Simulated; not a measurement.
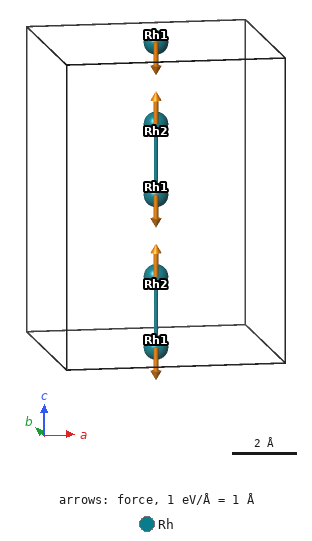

Starting geometry of a wire of composition Rh with the computed forces as orange arrows. The picture is a ball-and-stick view of the 2 repeat of the cell, with the vacuum cut short, seen slightly off an axis.

Case: dimerised chain of atoms.

All numbers below come from an electronic-structure code, DFT PBE, scalar-relativistic, plane waves, PAW. Set-up: plane-wave cutoff 420 eV; k-point mesh 1 × 1 × 13; occupations gaussian; smearing width 0.05 eV; collinear spin; cell relaxed at fixed a, b, alpha, beta, gamma; force threshold 0.01 eV/Å; at most 45 steps.

### What follows when this structure is relaxed?

It isn't relaxed: the largest force vector, on Rh atoms, is 1.05 eV/Å. The atoms end up moving mostly along the starting forces (cosine between the two patterns 1.00). The largest moves relative to the structure's centre, 0.078 Å, are those of Rh1 and Rh2. Along the periodic axis the drawn cell goes c 9.750 → 8.968 Å (−8.0 %). Near-neighbour distances that change, for instance: Rh1–Rh2 2.608 → 2.242 Å, Rh1–Rh2 (another image) 2.267 → 2.242 Å. After 3 accepted moves (4 points after the start) the energy has fallen by 0.505 eV per cell of the calculation. Largest force component: 1.1 eV/Å at the start, 0.0011 eV/Å at the end. The SCF was repeated once at an unchanged geometry on a basis and grid sized afresh for the cell, which shifted the energy by 4.0 meV per cell of the calculation at most. The run took 44 s on 2 threads of AMD EPYC 7R13 Processor (Zen 3), on a shared host, peak memory 0.67 GiB.

Limits of the set-up: the k-point mesh may be coarse for a cell with partly filled bands.
